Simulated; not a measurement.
**Run report: AlP, geometry relaxation**

AlP (6 atoms in the cell), computed with DFT PBE, scalar-relativistic, plane waves, PAW, no spin polarisation.

The structure derives from a Materials Project entry. It belongs to a series of runs on one base structure; here: 0 of 3 Al sites taken by In, cell and atoms relaxed. Figures and captions count atoms from 1; the log counts them from 0 in places.

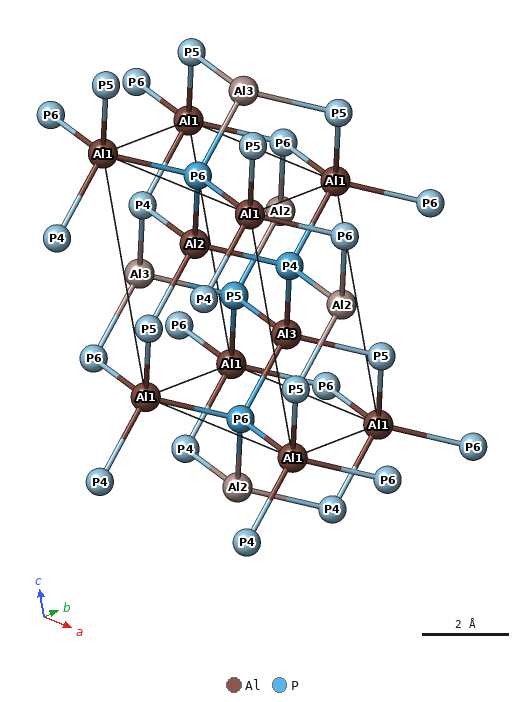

Figure 1. The structure as given in the input (ball-and-stick view of the cell of the calculation, seen slightly off an axis; neighbours outside the cell are drawn fainter; atoms are numbered from 1 in the order of the input).

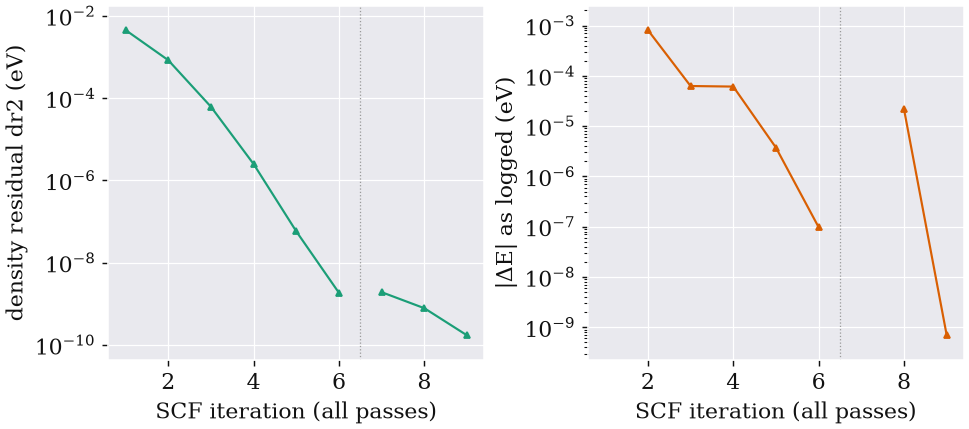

Figure 2. Convergence of the self-consistent field: density residual dr2 and size of the energy change against the SCF iteration. The dotted lines part the SCF passes of the relaxation: geometry steps, rejected trials and re-solves on a re-selected basis. The passes take 6 and 3 iterations.

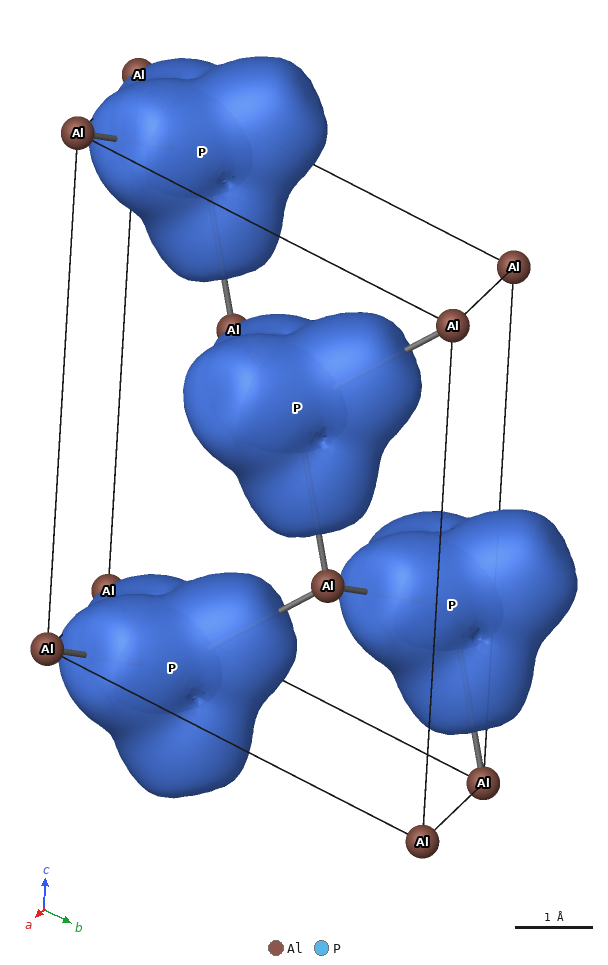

Figure 3. Isosurface of the ELF at 0.7 (blue), seen slightly off an axis. Core shells and regions of very low density are left out. Sticks mark near contacts. The outline is the calculation cell. The plotted fields are those of the smooth pseudo-waves, so they aren't physical inside the PAW spheres.

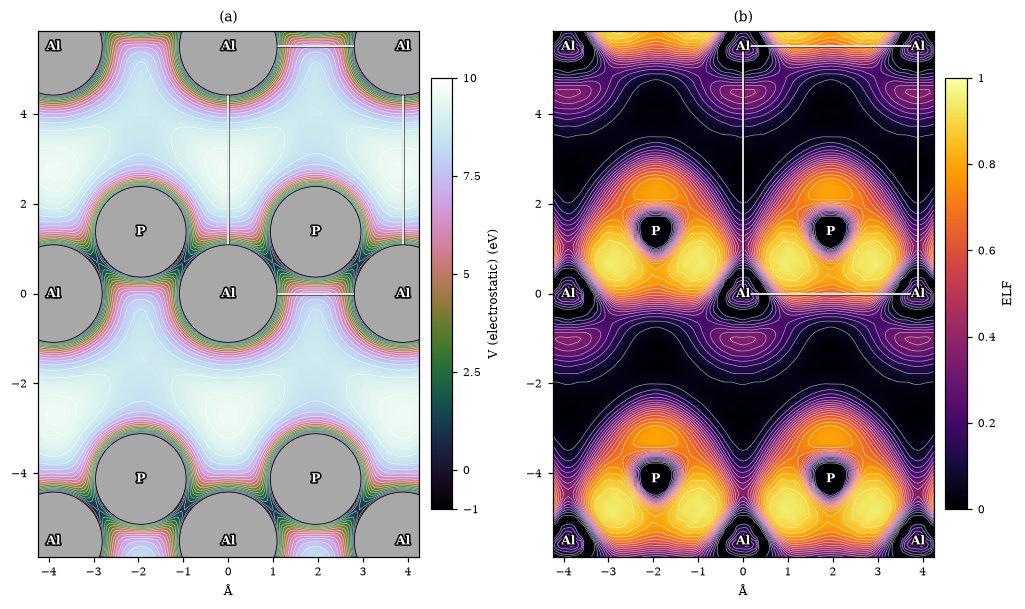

Figure 4. (a) electrostatic potential energy of an electron; (b) ELF on the (001) plane of the calculation cell. Grey discs, where drawn, cover atomic cores. The section cuts through Al and P sites. Al–P (2.38 Å): the ELF peaks at about 0.95 between the atoms, which marks localised, shared-pair bonding. Outside the cores the potential energy rises away from the atoms and is highest about 2.4 Å from the nearest atoms; outside the discs it spans about 10 eV, and its zero is arbitrary.

The input that produced these results follows, with the program's output.

**Input file**
```yaml
crystal:
  lattice:
    - [0.0, 2.7536699404, -2.7536699404]
    - [5.5073398809, 0.0, 0.0]
    - [-2.7536699404, -5.5073398809, -2.7536699404]
  atoms:
    - { symbol: Al, position: [0.0, 0.0, 0.0] }
    - { symbol: Al, position: [0.3333333333, 0.3333333333, 0.6666666667] }
    - { symbol: Al, position: [0.6666666667, 0.6666666667, 0.3333333333] }
    - { symbol: P, position: [0.8333333333, 0.5833333333, 0.6666666667] }
    - { symbol: P, position: [0.1666666667, 0.9166666667, 0.3333333333] }
    - { symbol: P, position: [0.5, 0.25, 0.0] }
basis:
  ecutwfc: 420
kpoints:
  mp_grid: { grid: [10, 10, 10] }
hamiltonian:
  xc: pbe
scf:
  occupations: { method: gaussian, width: 0.01 }
output:
  forces: true
  stress: true
  eigenvalues: true
  write_density: true
  write_potential: true
  elf: true
  volumetric_format: npy
relax:
  adjacent_minimum: "off"
  f_tol: 0.015
  max_steps: 60
  cell: { stress_tol: 0.15 }
```

Command:
```bash
dft run input.yaml --threads 1 --pin off --max-ram 2560MiB --backend cpu --events-out ev --progress --plain --runs-dir out
```

**Log**
```
Engine: dft, x86_64-unknown-linux-gnu
Pseudopotentials: kind: paw
Pseudopotential: Al, paw, valence charge 3, recommended cutoff 420 eV (normal), Al.paw
Pseudopotential: P, paw, valence charge 5, recommended cutoff 420 eV (normal), P.paw
Functional definition: PBE
  parameter kappa = 0.804
  parameter beta = 0.06672455060314922
  exchange = pbe_x(kappa = kappa, mu = beta*pi^2/3)
  correlation = pbe_c(beta = beta)
Crystal: 6 atoms, lattice volume = 125.281 Å³
Basis set: ecut = 420 eV, 2501 PW (Γ), exchange–correlation on 54×80×96 points (8 copies of the dense FFT grid, shifted against one another)
Bands: 18, of which v1, the nominal top of the filled ones, is band 12 counted from 1 (11 counted from 0)
Symmetry: 12 space group operations
Space group: F-43m (ITA 216), of the structure as read, at distance tolerance 5.0e-5 Å
k-points: 171 of 1000 (time reversal used)
Non-local potential: Al, projectors of the file, l = 0: 2, l = 1: 2, l = 2: 1
Non-local potential: P, projectors of the file, l = 0: 2, l = 1: 2, l = 2: 2
PAW form: soft (Blöchl's): semilocal exchange-correlation on the pseudo side does not see the compensation charge
PAW one-centre angular grid: Al, 110 points (default); XC on 64 Gauss nodes
PAW one-centre angular grid: P, 110 points (default); XC on 64 Gauss nodes
Initial density: superposition of atomic densities (neutral atoms: chi_scale 0, normalization atom), corrected by the library's trained network
Initial wavefunctions: pseudopotential atomic-orbital guess
Functional: x = pbe(κ = 0.804, μ = 0.2195149727645171), c = pbe(β = 0.06672455060314922)
SCF iter   1: F=—  HF=-3883.333339 eV  |F-HF|=—  |Δ(HF+E_count)|=         —  Δρ=1.41e-3  dr2=4.52e-3  ethr=1.77e-3  ⟨swp⟩=9.5  Hψ=23108  notcnv=0
preconditioner: auto → Resta (q_TF=auto, 2.071 Å⁻¹)  ε∞=4.8  [insulator: Δε(μ)=1.615 eV  Ē_g=8.386 eV  σ=0.010 eV  W_gap=1.00  n_scr=18 (ndim 8)  ℏωp=16.3 eV  f_vac=0.000  D(μ)=0.00/eV (n_scr^D=0)  ε∞_Penn≈4.8]
SCF iter   2: F=—  HF=-3883.332525 eV  |F-HF|=—  |Δ(HF+E_count)|=   8.14e-4  Δρ=6.52e-4  dr2=8.36e-4  ethr=1.88e-5  ⟨swp⟩=3.1  Hψ=7246  notcnv=0  defer=259
SCF iter   3: F=—  HF=-3883.332588 eV  |F-HF|=—  |Δ(HF+E_count)|=   6.27e-5  Δρ=1.89e-4  dr2=6.15e-5  ethr=3.48e-6  ⟨swp⟩=2.5  Hψ=5024  notcnv=0  defer=259
SCF iter   4: F=—  HF=-3883.332649 eV  |F-HF|=—  |Δ(HF+E_count)|=   6.11e-5  Δρ=3.60e-5  dr2=2.48e-6  ethr=2.56e-7  ⟨swp⟩=2.9  Hψ=5475  notcnv=0  defer=259
iter 5 did not close the SCF: its close was put off for the readings that it lacked (scf_convergence_deferred on its scf_iter line)
SCF iter   5: F=-3883.332652 eV  HF=-3883.332652 eV  |F-HF|=7.96e-8  |Δ(HF+E_count)|=   3.73e-6  Δρ=7.04e-6  dr2=5.71e-8  ethr=1.03e-8  ⟨swp⟩=2.0  Hψ=4813  notcnv=0  defer=259
SCF iter   6: F=-3883.332652 eV  HF=-3883.332652 eV  |F-HF|=1.52e-9  |Δ(HF+E_count)|=   9.74e-8  Δρ=1.20e-6  dr2=1.82e-9  ethr=2.38e-10  ⟨swp⟩=12.6  Hψ=24942  notcnv=0
SCF 1 converged in 6 iterations: F = -3883.332652 eV  dr2 = 1.82e-9
  greatest PAW one-centre occupation: 0.780 electrons in one spin orbital (limit 2), on the P atom at site 5 (counted from 0), in its partial waves of l = 0
relax step   1: F+E_penalty+E_count = -3883.33265248 eV  Δ(F+E_penalty+E_count) = +0.000e0 eV  max|allowed force component| = 2.677e-5 eV/Å  Δτ_max = 0.0000 Å  P = +0.016 GPa  Ω = 125.281 Å³  (6 SCF iters, dr2 threshold 1.00e-7 eV, accepted)
Initial density: handed on by an earlier stage of this run
Initial wavefunctions: pseudopotential atomic-orbital guess (no wavefunctions were taken with the density)
iter 1 solved again at ethr=3.65e-8 eV; its pass at ethr=3.10e-3 eV (dr2=8.77e-6 eV) is discarded
SCF iter   1: F=—  HF=-3883.332631 eV  |F-HF|=—  |Δ(HF+E_count)|=         —  Δρ=1.34e-6  dr2=1.90e-9  ethr=3.65e-8  ⟨swp⟩=4.4  Hψ=34356  notcnv=0
preconditioner: auto → Resta (q_TF=auto, 2.071 Å⁻¹)  ε∞=4.7  [insulator: Δε(μ)=1.632 eV  Ē_g=8.395 eV  σ=0.010 eV  W_gap=1.00  n_scr=18 (ndim 8)  ℏωp=16.3 eV  f_vac=0.000  D(μ)=0.00/eV (n_scr^D=0)  ε∞_Penn≈4.7]
SCF iter   2: F=—  HF=-3883.332652 eV  |F-HF|=—  |Δ(HF+E_count)|=   2.14e-5  Δρ=7.70e-7  dr2=7.74e-10  ethr=7.92e-12  ⟨swp⟩=3.4  Hψ=6992  notcnv=0
SCF iter   3: F=-3883.332652 eV  HF=-3883.332652 eV  |F-HF|=3.11e-10  |Δ(HF+E_count)|=  6.87e-10  Δρ=3.47e-7  dr2=1.69e-10  ethr=2.25e-12  ⟨swp⟩=8.5  Hψ=17698  notcnv=0
SCF 2 converged in 3 iterations: F = -3883.332652 eV  dr2 = 1.69e-10
relax step   2: F+E_penalty+E_count = -3883.33265248 eV  Δ(F+E_penalty+E_count) = -5.894e-10 eV  max|allowed force component| = 2.773e-5 eV/Å  Δτ_max = 0.0000 Å  P = +0.016 GPa  Ω = 125.281 Å³  stress off target by 1.70e-2 GPa  SCF on the basis re-selected at this cell (its energy is not comparable with the rows above)  (3 SCF iters)
basis re-selected at this cell: Δ(F+E_penalty+E_count) = -5.894e-10 eV, ΔP = +0.000 GPa vs the last step (what re-selecting the basis moved, of the pressure what is left beyond the Pulay correction that the steps carried, after the strain that the cell walked since its last selection, with what the two solves' SCF thresholds leave and, on support functions, any second-order correction that the steps lacked; it is no measure of the basis error at this ecutwfc). This SCF's stress stands 1.70e-2 GPa from its target on what of the cell is left free (relax.cell.stress_tol is 1.50e-1 GPa) and its largest allowed force component is 2.77e-5 eV/Å (relax.f_tol is 1.50e-2 eV/Å): within both
SCF converged after 3 iterations
Free energy (F): -3883.332652 eV
Harris-Foulkes:  -3883.332652 eV  (|F-HF|=3.11e-10)
Internal energy: -3883.332652 eV  (E = F + TS)
E sigma→0 (E₀):  -3883.332652 eV
Fermi energy:    5.613734 eV
--- Per-component energies (eV) ---
  E_band       = 10.053867
  E_kinetic    = 279.332471
  E_local      = -252.326815  (includes V_loc(G=0)·N_el)
  E_nonlocal   = 133.301220
  E_hartree    = 76.367322
  E_xc         = -303.766392
  E_vxc        = -269.078327  (∫ρ·V_xc dr)
  E_paw        = -3110.512904  (= ΣΔE_a)
  E_vpaw       = -33.909351  (= ΣTr[D̂ρ^β])
  E_aug_tail   = 0.000003  (compensation charges beyond the density's cutoff)
  E_ewald      = -705.727558
  E_smearing   = -0.000000  (= −TS)
  E_closure    = 0.000000  (closes the sum)
  Σ components = -3883.332652   (vs F -3883.332652, Δ=0.00e0)
--- Forces (eV/Å), atoms counted from 1 ---
  atom   1  Al     0.00002755     0.00000000     0.00000000
  atom   2  Al     0.00002755     0.00000000     0.00000000
  atom   3  Al     0.00002755     0.00000000     0.00000000
  atom   4  P     -0.00002792    -0.00000000    -0.00000000
  atom   5  P     -0.00002792    -0.00000000    -0.00000000
  atom   6  P     -0.00002792    -0.00000000    -0.00000000
  max |Σ_I F_I| component: 1.13e-6 eV/Å
--- Stress (GPa, compression-positive) ---
        0.015483      -0.000000      -0.000000
       -0.000000       0.016483      -0.000567
       -0.000000      -0.000567       0.016483
  P = ⅓ Tr σ = 0.0161 GPa (0.161 kbar)
--- Band table (eV; the first three rows and the last of 171) ---
  k-point 0: bands = ["-6.5555", "-4.4638", "-4.4638", "-0.0213", "-0.0213", "1.3796", "1.3796", "3.3697", "3.3697", "4.7976", "4.7976", "4.7976", "7.6381", "7.6381", "7.8850", "9.3249", "9.3249", "9.3249"]
  k-point 1: bands = ["-6.5234", "-4.6518", "-4.3526", "-0.1220", "0.1171", "1.4343", "1.5423", "3.1595", "3.6061", "4.5250", "4.7198", "4.7905", "7.3269", "7.9885", "8.0932", "9.3151", "9.3559", "9.4523"]
  k-point 2: bands = ["-6.4282", "-4.9075", "-4.3053", "-0.2269", "0.3547", "1.7165", "1.8566", "2.9862", "3.8544", "3.9038", "4.4939", "4.7661", "7.0596", "8.3575", "8.4654", "9.0476", "9.3112", "9.4480"]
  k-point 170: bands = ["-4.8480", "-4.7398", "-4.2691", "-0.5034", "-0.3800", "-0.0480", "1.6887", "2.1432", "2.6853", "3.2901", "3.6022", "3.8517", "8.1940", "8.5746", "9.0943", "9.1976", "9.3046", "10.1552"]
--- Relaxed structure (1 steps of the walk, 1 accepted, 1 SCFs on fresh bases) ---
  F+E_penalty+E_count = -3883.33265248 eV   max|allowed force component| = 2.773e-5 eV/Å   (the final SCF, on the basis selected at the relaxed cell)
  cell:  # Å, volume = 125.2815 Å³
    - [5.0437014732994084e-23, 2.7536699403833333, -2.7536699404166667]
    - [5.5073398809, 1.666668424851528e-11, 1.6666684248414407e-11]
    - [-2.753669940425, -5.5073398808750005, -2.753669940425]
  atoms:
    - { symbol: Al, position: [0.0, 0.0, 0.0] }
    - { symbol: Al, position: [0.33333333333333337, 0.3333333333333333, 0.6666666666666667] }
    - { symbol: Al, position: [0.6666666666666667, 0.6666666666666666, 0.33333333333333337] }
    - { symbol: P, position: [0.8333333333333335, 0.5833333333333333, 0.6666666666666666] }
    - { symbol: P, position: [0.16666666666666669, 0.9166666666666667, 0.33333333333333337] }
    - { symbol: P, position: [0.5, 0.25, 0.0] }
```

**Trajectory as extended XYZ (Å, eV, eV/Å), 2 frames, from step=1 to step=2**
```
6
Lattice="0.0000 2.7537 -2.7537 5.5073 0.0000 0.0000 -2.7537 -5.5073 -2.7537" Properties=species:S:1:pos:R:3:forces:R:3 step=1 energy=-3883.33265 pressure_GPa=0.02
Al    0.0000    0.0000    0.0000    0.0000   0.0000   0.0000
Al    0.0000   -2.7537   -2.7537    0.0000   0.0000   0.0000
Al    2.7537    0.0000   -2.7537    0.0000   0.0000   0.0000
P     1.3768   -1.3768   -4.1305    0.0000   0.0000   0.0000
P     4.1305   -1.3768   -1.3768    0.0000   0.0000   0.0000
P     1.3768    1.3768   -1.3768    0.0000   0.0000   0.0000
6
Lattice="0.0000 2.7537 -2.7537 5.5073 0.0000 0.0000 -2.7537 -5.5073 -2.7537" Properties=species:S:1:pos:R:3:forces:R:3 step=2 energy=-3883.33265 pressure_GPa=0.02
Al    0.0000    0.0000    0.0000    0.0000   0.0000   0.0000
Al    0.0000   -2.7537   -2.7537    0.0000   0.0000   0.0000
Al    2.7537    0.0000   -2.7537    0.0000   0.0000   0.0000
P     1.3768   -1.3768   -4.1305    0.0000   0.0000   0.0000
P     4.1305   -1.3768   -1.3768    0.0000   0.0000   0.0000
P     1.3768    1.3768   -1.3768    0.0000   0.0000   0.0000
```

**Key numbers**

- outcome: converged
- space group (tolerance 0.01 Å): F-43m (216)
- electrons treated: 24
- free energy: −3883.3327 eV
- Fermi energy: 5.614 eV
- gap on the k-point mesh: 1.63 eV
- pressure: 0.02 GPa
- final volume: 125.28 Å³
- largest force (length of the vector) at the end: under 0.001 eV/Å
- final cell: a = 3.894 Å, b = 5.507 Å, c = 6.745 Å, α = 114.09°, β = 106.78°, γ = 90.00°
- hardware: 1 thread of Intel Xeon (Sapphire Rapids), 176 GiB of memory available, shared host
- wall time: 75 s
- peak memory: 0.66 GiB
